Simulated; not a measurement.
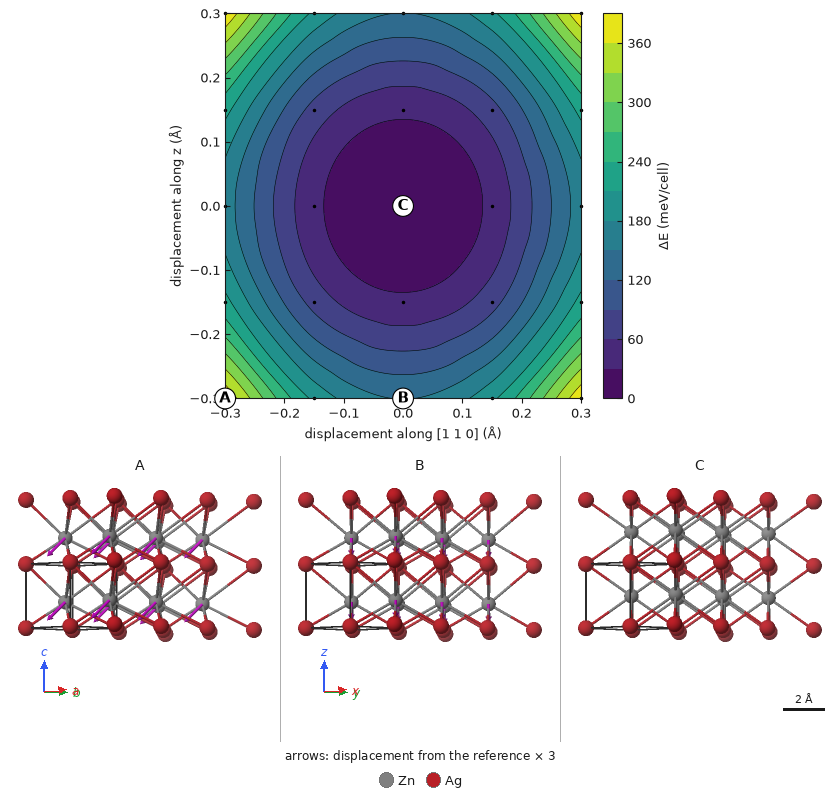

Energy scan for crystalline ZnAg (Pm-3m), in which the Zn atom (one in each cell of 2 atoms) is moved over the plane of the Cartesian directions [1 1 0] and z, all else fixed. The map is interpolated between the computed points (dots). The lettered frames are marked on it. The picture is a ball-and-stick view of the cell of the calculation, repeated 2 × 3 × 2 with one cell outlined, seen nearly along the normal of the scanned plane. Purple arrows: displacements from the reference.

Theory: DFT r2SCAN, scalar-relativistic, plane waves, PAW. Set-up: plane-wave cutoff 500 eV; k-point mesh 16 × 16 × 16; occupations gaussian; smearing width 0.15 eV; no spin polarisation. Energies (free energies at the smearing named) are counted from the cell as listed in its source, which wasn't relaxed.

**Where is the lowest point of the map, and what else does it tell?**

In pairs of (displacement along [1 1 0] (Å); displacement along z (Å)): the lowest computed point lies at (0.00, 0.00) (0 meV/cell), the highest at (−0.30, −0.30), (0.30, 0.30), (0.30, −0.30), (−0.30, 0.30) (385 meV/cell).  Over the ranges scanned the energy rises by about as much along both axes. The frames lie at A (−0.30, −0.30): 385 meV/cell, B (0.00, −0.30): 149 meV/cell, C (0.00, 0.00): 0 meV/cell.

Time and hardware: 9 of the runs behind this (r2SCAN single point; inputs of 2 atoms) took 14 s to 2.7 min of wall time each (median 73 s), on one thread of Arm Neoverse V2. Launch command: `dft run input.yaml --threads 1 --pin off --max-ram 2560MiB --backend cpu --events-out ev --progress --plain --runs-dir out`. The hosts were shared, so the times are rough. The program was a development build.
